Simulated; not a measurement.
**Run report: Ba5In4Bi5, band-structure calculation (part 1 of 2)**

Ba5In4Bi5 (P4nc, 28 atoms in the cell), computed with DFT PBEsol, scalar-relativistic, plane waves, PAW, no spin polarisation.

The structure derives from a Materials Project entry.

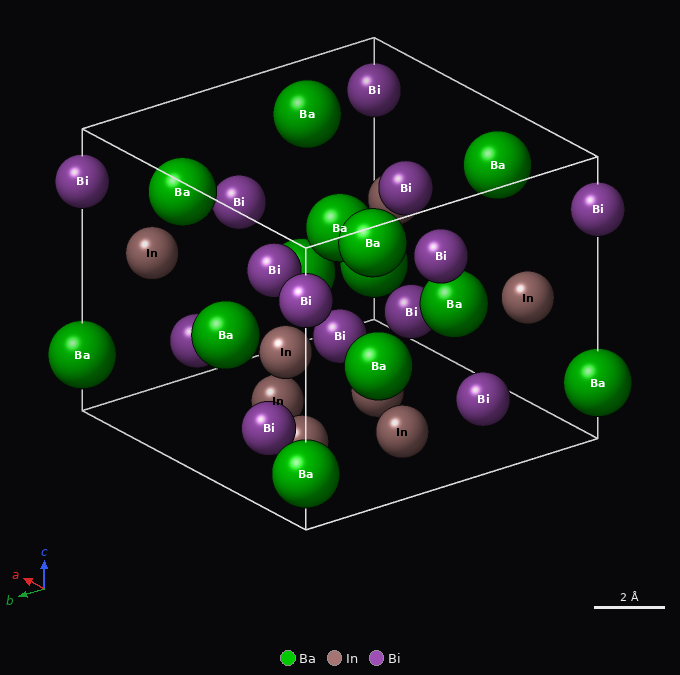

*The structure as given in the input (spheres-only view of the cell of the calculation, seen at an oblique angle).*

## Key numbers

- outcome: converged
- space group (tolerance 0.01 Å): P4nc (104)
- electrons treated: 354
- free energy: −225269.1405 eV
- Fermi energy: 9.017 eV
- gap on the k-point mesh: none (metallic)
- pressure: 0.00 GPa
- largest force (length of the vector): 0.004 eV/Å
- hardware: 8 threads of AMD EPYC (Zen 5), 128 GiB of memory available, shared host
- wall time: 4 min (CPU time 31 min)
- peak memory: 19 GiB

## Remarks

Spin–orbit coupling is left out, which matters for Bi.

## Input file
```yaml
crystal:
  lattice:
    - [10.5743898112, 0.0, 0.0]
    - [0.0, 10.5743898112, 0.0]
    - [0.0, 0.0, 8.877063338]
  atoms:
    - { symbol: Ba, position: [0.0, 0.0, 0.1987541427] }
    - { symbol: Ba, position: [0.5, 0.5, 0.6987541427] }
    - { symbol: Ba, position: [0.1898032692, 0.6057408815, 0.373881348] }
    - { symbol: Ba, position: [0.6057408815, 0.8101967308, 0.373881348] }
    - { symbol: Ba, position: [0.3942591185, 0.1898032692, 0.373881348] }
    - { symbol: Ba, position: [0.8101967308, 0.3942591185, 0.373881348] }
    - { symbol: Ba, position: [0.6898032692, 0.8942591185, 0.873881348] }
    - { symbol: Ba, position: [0.3101967308, 0.1057408815, 0.873881348] }
    - { symbol: Ba, position: [0.8942591185, 0.3101967308, 0.873881348] }
    - { symbol: Ba, position: [0.1057408815, 0.6898032692, 0.873881348] }
    - { symbol: In, position: [0.68444208, 0.5721631832, 0.0296396488] }
    - { symbol: In, position: [0.31555792, 0.4278368168, 0.0296396488] }
    - { symbol: In, position: [0.4278368168, 0.68444208, 0.0296396488] }
    - { symbol: In, position: [0.5721631832, 0.31555792, 0.0296396488] }
    - { symbol: In, position: [0.9278368168, 0.81555792, 0.5296396488] }
    - { symbol: In, position: [0.81555792, 0.0721631832, 0.5296396488] }
    - { symbol: In, position: [0.18444208, 0.9278368168, 0.5296396488] }
    - { symbol: In, position: [0.0721631832, 0.18444208, 0.5296396488] }
    - { symbol: Bi, position: [0.0, 0.0, 0.8137214339] }
    - { symbol: Bi, position: [0.5, 0.5, 0.3137214339] }
    - { symbol: Bi, position: [0.8909222231, 0.6908079174, 0.1938051091] }
    - { symbol: Bi, position: [0.1090777769, 0.3091920826, 0.1938051091] }
    - { symbol: Bi, position: [0.3091920826, 0.8909222231, 0.1938051091] }
    - { symbol: Bi, position: [0.6908079174, 0.1090777769, 0.1938051091] }
    - { symbol: Bi, position: [0.8091920826, 0.6090777769, 0.6938051091] }
    - { symbol: Bi, position: [0.6090777769, 0.1908079174, 0.6938051091] }
    - { symbol: Bi, position: [0.3909222231, 0.8091920826, 0.6938051091] }
    - { symbol: Bi, position: [0.1908079174, 0.3909222231, 0.6938051091] }
basis:
  ecutwfc: 420
kpoints:
  mp_grid: { grid: [4, 4, 4] }
  band_path:
    path:
      - [[0.0, 0.0, 0.0], [0.0, 0.5, 0.0], [0.5, 0.5, 0.0], [0.0, 0.0, 0.0], [0.0, 0.0, 0.5], [0.0, 0.5, 0.5], [0.5, 0.5, 0.5], [0.0, 0.0, 0.5]]
      - [[0.0, 0.5, 0.0], [0.0, 0.5, 0.5]]
      - [[0.5, 0.5, 0.0], [0.5, 0.5, 0.5]]
    npoints: 10
hamiltonian:
  xc: pbesol
scf:
  occupations: { method: gaussian, width: 0.1 }
  n_extra_bands: 70
output:
  forces: true
  stress: true
  eigenvalues: true
  populations: true
  dos: { projected: true, de: 0.02, nscf_kmesh: { grid: [6, 6, 6] } }
  bader: false
  write_density: true
  write_potential: true
  elf: true
  volumetric_format: npy
```

Command:
```bash
dft run input.yaml --threads 8 --pin off --max-ram 22528MiB --backend cpu --events-out ev --progress --plain --runs-dir out
```

## The program's output
```
scf.n_extra_bands = 70 over 177 filled bands (N_el = 354.0): the run solves 247 bands
Engine: dft, x86_64-unknown-linux-gnu
Pseudopotentials: kind: paw
Pseudopotential: Ba, paw, valence charge 10, recommended cutoff 420 eV (normal), Ba.paw
Pseudopotential: In, paw, valence charge 13, recommended cutoff 420 eV (normal), In.paw
Pseudopotential: Bi, paw, valence charge 15, recommended cutoff 420 eV (normal), Bi.paw
Functional definition: PBEsol
  exchange = pbesol_x
  correlation = pbesol_c
Crystal: 28 atoms, lattice volume = 992.613 Å³
Basis set: ecut = 420 eV, 19433 PW (Γ), exchange–correlation on 144×144×120 points (8 copies of the dense FFT grid, shifted against one another)
Bands: 247, of which v1, the nominal top of the filled ones, is band 177 counted from 1 (176 counted from 0)
Symmetry: 8 space group operations
Space group: P4nc (ITA 104), of the structure as read, at distance tolerance 1.0e-4 Å
k-points: 18 of 64 (time reversal used)
Non-local potential: Ba, projectors of the file, l = 0: 3, l = 1: 2, l = 2: 2, l = 3: 2
Non-local potential: In, projectors of the file, l = 0: 2, l = 1: 2, l = 2: 2, l = 3: 2
Non-local potential: Bi, projectors of the file, l = 0: 2, l = 1: 2, l = 2: 2, l = 3: 2
PAW form: soft (Blöchl's): semilocal exchange-correlation on the pseudo side does not see the compensation charge
PAW frozen core: Ba, regenerated for the run's functional, and the local potential with it (the file was generated under x = pbe(κ = 0.804, μ = 0.2195149727645171), c = pbe(β = 0.06672455060314922))
PAW frozen core: In, regenerated for the run's functional, and the local potential with it (the file was generated under x = pbe(κ = 0.804, μ = 0.2195149727645171), c = pbe(β = 0.06672455060314922))
PAW frozen core: Bi, regenerated for the run's functional, and the local potential with it (the file was generated under x = pbe(κ = 0.804, μ = 0.2195149727645171), c = pbe(β = 0.06672455060314922))
PAW one-centre angular grid: Ba, 194 points (default); XC on 64 Gauss nodes
PAW one-centre angular grid: In, 590 points (default); XC on 64 Gauss nodes
PAW one-centre angular grid: Bi, 590 points (default); XC on 64 Gauss nodes
Initial density: superposition of atomic densities (neutral atoms: chi_scale 0, normalization atom), corrected by the library's trained network
Initial wavefunctions: pseudopotential atomic-orbital guess
Functional: x = pbesol(κ = 0.804, μ = 0.12345679012345678), c = pbesol(β = 0.046)
SCF iter   1: F=—  HF=-225269.177767 eV  |F-HF|=—  |Δ(HF+E_count)|=         —  Δρ=2.76e-3  dr2=1.58e-1  ethr=1.77e-3  ⟨swp⟩=7.1  Hψ=22438  notcnv=0  defer=648
preconditioner: auto → Kerker (q_TF=auto, 2.298 Å⁻¹)  [metal: Δε(μ)=0.012 eV  Ē_g=13.278 eV  σ=0.100 eV  W_gap=0.07  n_scr=210 (ndim 8)  ℏωp=18.0 eV  f_vac=0.001  D(μ)=16.51/eV (n_scr^D=84)]
SCF iter   2: F=—  HF=-225269.152278 eV  |F-HF|=—  |Δ(HF+E_count)|=   2.55e-2  Δρ=1.54e-3  dr2=6.60e-2  ethr=4.47e-5  ⟨swp⟩=1.9  Hψ=5159  notcnv=0  defer=660
SCF iter   3: F=—  HF=-225269.140945 eV  |F-HF|=—  |Δ(HF+E_count)|=   1.13e-2  Δρ=3.87e-4  dr2=5.31e-3  ethr=1.87e-5  ⟨swp⟩=2.0  Hψ=4176  notcnv=0  defer=660
SCF iter   4: F=—  HF=-225269.140319 eV  |F-HF|=—  |Δ(HF+E_count)|=   6.26e-4  Δρ=1.43e-4  dr2=6.43e-4  ethr=1.50e-6  ⟨swp⟩=2.0  Hψ=3995  notcnv=0  defer=660
SCF iter   5: F=—  HF=-225269.140302 eV  |F-HF|=—  |Δ(HF+E_count)|=   1.70e-5  Δρ=5.41e-5  dr2=1.02e-4  ethr=1.82e-7  ⟨swp⟩=2.0  Hψ=4172  notcnv=0  defer=660
SCF iter   6: F=—  HF=-225269.140296 eV  |F-HF|=—  |Δ(HF+E_count)|=   5.83e-6  Δρ=1.78e-5  dr2=1.13e-5  ethr=2.88e-8  ⟨swp⟩=2.0  Hψ=4689  notcnv=0  defer=660
SCF iter   7: F=—  HF=-225269.140544 eV  |F-HF|=—  |Δ(HF+E_count)|=   2.48e-4  Δρ=6.09e-6  dr2=1.36e-6  ethr=3.21e-9  ⟨swp⟩=2.0  Hψ=4067  notcnv=0  defer=660
SCF iter   8: F=-225269.140544 eV  HF=-225269.140544 eV  |F-HF|=2.96e-8  |Δ(HF+E_count)|=   8.07e-8  Δρ=1.98e-6  dr2=9.33e-8  ethr=2.82e-11  ⟨swp⟩=18.3  Hψ=44739  notcnv=0
SCF 1 converged in 8 iterations: F = -225269.140544 eV  dr2 = 9.33e-8
  greatest PAW one-centre occupation: 0.987 electrons in one spin orbital (limit 2), on the Bi atom at site 25 (counted from 0), in its partial waves of l = 2
```

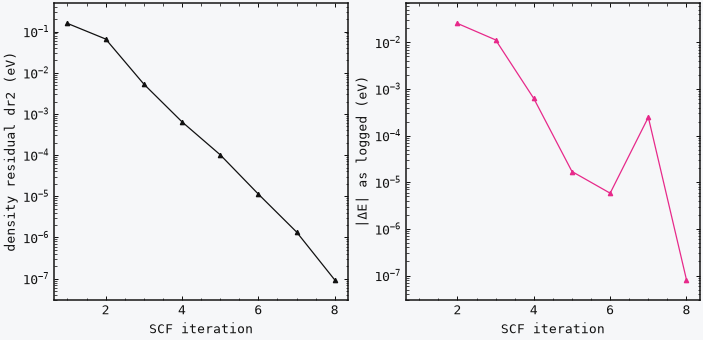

*Convergence of the self-consistent field: density residual dr2 and size of the energy change against the SCF iteration.*

The residual falls at every step.

```
NSCF: frozen V_eff on 93 k-points
NSCF: frozen V_eff on 40 k-points
SCF converged after 8 iterations
Free energy (F): -225269.140544 eV
Harris-Foulkes:  -225269.140544 eV  (|F-HF|=2.96e-8)
Internal energy: -225269.052513 eV  (E = F + TS)
E sigma→0 (E₀):  -225269.096528 eV
Entropy (-TS):   -0.088031 eV (-3.144 meV/atom)
Fermi energy:    9.017480 eV
--- Per-component energies (eV) ---
  E_band       = -1823.084638
  E_kinetic    = 6675.343282
  E_local      = -30527.942717  (includes V_loc(G=0)·N_el)
  E_nonlocal   = 9122.764797
  E_hartree    = 11081.281156
  E_xc         = -4882.823862
  E_vxc        = -3603.106427  (∫ρ·V_xc dr)
  E_paw        = -189166.975736  (= ΣΔE_a)
  E_vpaw       = -5652.706930  (= ΣTr[D̂ρ^β])
  E_aug_tail   = -0.004488  (compensation charges beyond the density's cutoff)
  E_ewald      = -27574.994019
  E_core_change = 4.299074  (= ΣΔE_core)
  E_smearing   = -0.088031  (= −TS)
  E_closure    = 0.000000  (closes the sum)
  Σ components = -225269.140544   (vs F -225269.140544, Δ=0.00e0)
--- Forces (eV/Å), atoms counted from 1 ---
  atom   1  Ba     0.00000000     0.00000000    -0.00135612
  atom   2  Ba     0.00000000    -0.00000000    -0.00135612
  atom   3  Ba     0.00093226     0.00024278     0.00080731
  atom   4  Ba     0.00024278    -0.00093226     0.00080731
  atom   5  Ba    -0.00024278     0.00093226     0.00080731
  atom   6  Ba    -0.00093226    -0.00024278     0.00080731
  atom   7  Ba     0.00093226    -0.00024278     0.00080731
  atom   8  Ba    -0.00093226     0.00024278     0.00080731
  atom   9  Ba    -0.00024278    -0.00093226     0.00080731
  atom  10  Ba     0.00024278     0.00093226     0.00080731
  atom  11  In    -0.00030433     0.00031724     0.00143387
  atom  12  In     0.00030433    -0.00031724     0.00143387
  atom  13  In    -0.00031724    -0.00030433     0.00143387
  atom  14  In     0.00031724     0.00030433     0.00143387
  atom  15  In    -0.00031724     0.00030433     0.00143387
  atom  16  In     0.00030433     0.00031724     0.00143387
  atom  17  In    -0.00030433    -0.00031724     0.00143387
  atom  18  In     0.00031724    -0.00030433     0.00143387
  atom  19  Bi    -0.00000000    -0.00000000    -0.00358237
  atom  20  Bi    -0.00000000     0.00000000    -0.00358237
  atom  21  Bi     0.00096573     0.00061027    -0.00099775
  atom  22  Bi    -0.00096573    -0.00061027    -0.00099775
  atom  23  Bi    -0.00061027     0.00096573    -0.00099775
  atom  24  Bi     0.00061027    -0.00096573    -0.00099775
  atom  25  Bi    -0.00061027    -0.00096573    -0.00099775
  atom  26  Bi    -0.00096573     0.00061027    -0.00099775
  atom  27  Bi     0.00096573    -0.00061027    -0.00099775
  atom  28  Bi     0.00061027     0.00096573    -0.00099775
  max |Σ_I F_I| component: 7.05e-5 eV/Å
--- Stress (GPa, compression-positive) ---
        0.002145       0.000000       0.000000
        0.000000       0.002145       0.000000
       -0.000000       0.000000      -0.006986
  P = ⅓ Tr σ = -0.0009 GPa (-0.009 kbar)
--- Band table (eV; the first three rows and the last of 18) ---
  k-point 0: bands = ["-18.7711", "-18.7656", "-18.7626", "-18.7626", "-18.7605", "-18.7561", "-18.7530", "-18.7530", "-18.4729", "-18.4727", "-12.8639", "-12.8635", "-12.8633", "-12.8632", "-12.8632", "-12.8625", "-12.8623", "-12.8623", "-12.8427", "-12.8426", "-12.8238", "-12.8237", "-12.8237", "-12.8237", "-12.8220", "-12.8220", "-12.8218", "-12.8216", "-12.8047", "-12.8047", "-12.8044", "-12.8044", "-12.8008", "-12.8008", "-12.7995", "-12.7983", "-12.7983", "-12.7977", "-12.7975", "-12.7959",
      "-12.7599", "-12.7599", "-12.7336", "-12.7334", "-12.7233", "-12.7222", "-12.7222", "-12.7219", "-12.7214", "-12.7214", "-12.7214", "-12.7213", "-12.7155", "-12.7155", "-12.7139", "-12.7130", "-12.7127", "-12.7127", "-12.7113", "-12.7113", "-5.5466", "-5.5454", "-5.4667", "-5.4535", "-5.4233", "-5.4233", "-5.4200", "-5.4200", "-5.4143", "-5.4049", "-5.3812", "-5.3707", "-5.3437", "-5.3437", "-5.3350", "-5.3350", "-5.3324", "-5.3250", "-5.2511", "-5.2511",
      "-5.2465", "-5.2465", "-5.2207", "-5.1959", "-5.1855", "-5.1855", "-5.1799", "-5.1799", "-5.1533", "-5.1530", "-5.1386", "-5.1342", "-5.1250", "-5.1250", "-5.1194", "-5.1194", "-5.0954", "-5.0889", "-4.9765", "-4.9708", "-4.2321", "-4.2220", "-4.2041", "-4.2025", "-4.1976", "-4.1976", "-4.1298", "-4.1241", "-4.1241", "-4.0658", "-4.0346", "-4.0346", "-3.9934", "-3.9815", "-3.9628", "-3.9628", "-3.9588", "-3.9547", "-3.9436", "-3.9361",
      "-3.9361", "-3.9196", "-3.9196", "-3.9084", "-3.8267", "-3.8056", "-3.8056", "-3.7671", "-3.7507", "-3.7507", "-1.5617", "-1.0789", "-0.9569", "-0.9247", "-0.9247", "-0.8785", "-0.8325", "-0.7021", "-0.6684", "-0.6684", "2.4059", "2.9459", "3.4354", "3.4354", "4.4028", "4.4028", "4.6110", "5.8963", "6.1467", "6.2162", "6.4875", "6.4875", "6.5606", "6.8778", "6.8778", "6.9915", "7.4675", "7.5127", "7.5786", "7.6752",
      "7.8109", "7.8109", "7.8289", "7.8744", "7.9318", "7.9318", "8.0684", "8.0793", "8.1027", "8.1027", "8.4959", "8.5966", "8.5966", "8.7195", "8.8394", "8.9513", "8.9513", "9.0987", "9.0987", "9.9731", "10.0413", "10.0413", "10.1269", "10.2096", "10.6028", "10.6131", "10.8610", "10.8610", "10.9553", "11.1423", "11.2429", "11.2429", "11.3380", "11.4345", "11.4345", "11.4611", "11.6820", "11.6866", "11.6866", "11.8056",
      "12.0460", "12.1361", "12.1791", "12.2847", "12.2987", "12.2987", "12.3191", "12.3420", "12.4825", "12.4825", "12.6130", "12.7808", "12.7808", "12.9871", "12.9871", "13.0234", "13.0523", "13.1409", "13.1409", "13.1631", "13.2039", "13.2305", "13.2305", "13.3946", "13.3946", "13.4111", "13.5711", "13.7064", "13.7917", "13.8807", "13.8807", "14.0273", "14.1910", "14.2018", "14.3087", "14.3229", "14.3229", "14.3297", "14.3817", "14.4490",
      "14.5740", "14.5740", "14.7802", "14.7802", "14.8231", "14.8537", "14.9084"]
```
